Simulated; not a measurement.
System: CaVO₃, space group Pm-3m (No. 221).

Structure:
```yaml
crystal:
  lattice:
    - [3.83041, 0.00000, 0.00000]
    - [0.00000, 3.83041, 0.00000]
    - [0.00000, 0.00000, 3.83041]
  atoms:
    - { symbol: Ca, position: [0.00000, 0.00000, 0.00000] }
    - { symbol: V, position: [0.50000, 0.50000, 0.50000] }
    - { symbol: O, position: [0.50000, 0.50000, 0.00000] }
    - { symbol: O, position: [0.50000, 0.00000, 0.50000] }
    - { symbol: O, position: [0.00000, 0.50000, 0.50000] }
```

Calculation: several magnetic starts of one crystal ranked at fixed atoms, signs over the magnetic atoms (u up, d down), a propagation vector with a half doubling the cell with reversed moments; plane-wave DFT of a periodic cell. Level: PBE.

cell charge 0 e; exact exchange fraction 0; potentials PAW default; wave cutoff 420 eV; k mesh 10x10x10; occupation rule Gaussian; occupation width 0.1 eV.

The k mesh is that of the cell as given; doubled cells use half as many points along the doubled vectors; key: 1 = non-magnetic; 2 = ferromagnetic; 3 = parallel large; 4 = antiferromagnetic doubled q=(0 0 1/2); 5 = antiferromagnetic doubled q=(0 1/2 1/2); 6 = antiferromagnetic doubled q=(1/2 1/2 1/2); 7 = parallel small.

What does the calculation give for the energy above the lowest of each magnetic start?

No. 5 ended non-magnetic; no. 6 ended non-magnetic. Among these starts the lowest are no. 2, no. 3 and no. 7, which are equal within what the calculation resolves; the next, no. 4, is 1.025 meV/atom higher. In rising order: no. 2 (0.000), no. 3 (0.000), no. 7 (0.000), no. 4 (1.025), no. 1 (1.902), no. 5 (1.902), no. 6 (1.902), in meV/atom. The largest site moment, in μB, is 0.000 for no. 1, 0.270 for no. 2, 0.270 for no. 3, 0.249 for no. 4, 0.000 for no. 5, 0.000 for no. 6 and 0.270 for no. 7. The final order is non-magnetic for no. 1, ferromagnetic for no. 2, ferromagnetic for no. 3, antiferromagnetic for no. 4, non-magnetic for no. 5, non-magnetic for no. 6 and ferromagnetic for no. 7.

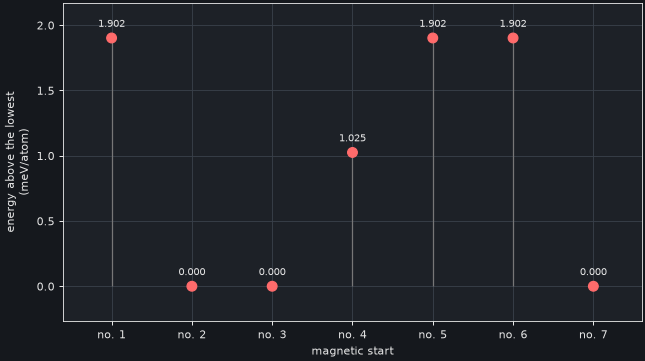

Limits of the calculation: in some of the runs the starting moments died away.

Cost: 7 timed runs behind this (PBE single point; inputs of 5 to 10 atoms) needed 4.6 to 72 s of wall time each (median 26 s), on one thread of Arm Neoverse V1. Launch command: `dft run input.yaml --threads 1 --pin off --max-ram 2560MiB --backend cpu --events-out ev --progress --plain --runs-dir out`. The hosts were shared with other jobs. The program was a development build.
